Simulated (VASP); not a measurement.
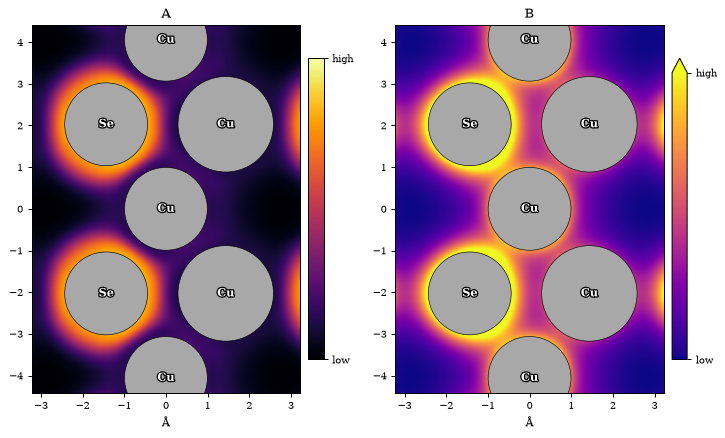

Cu₂Se: 2 fields on the (101) plane of the conventional cell, with unlabelled colour scales. Grey discs cover the atomic cores.

Space group F-43m; computed pressure about 3 GPa in this cell.

Level of theory: Kohn-Sham DFT of a periodic cell, HSE06, VASP PAW PBE potentials, recommended in VASP 6.6.1.

Question: The panels show electron localisation function and valence pseudo-density in some order. Assign them.

Answer: Panel A: electron localisation function. Panel B: valence pseudo-density. From the grid: Cu–Se (2.49 Å): the density is about 0.41 e/Å³ at the midpoint; the ELF is about 0.50 at the midpoint. Cu–Se (2.87 Å): the density is about 0.22 e/Å³ at the midpoint; the ELF is about 0.30 at the midpoint and 0.10 at its lowest between the atoms.

Time and hardware: the HSE06 single point behind this (3 atoms in its input) took 23 min of wall time on one MPI rank of Intel Xeon Platinum 8375C (Ice Lake). The command was `mpirun -np 1 vasp_std > vasp.out`. The host was shared, so the time is rough.
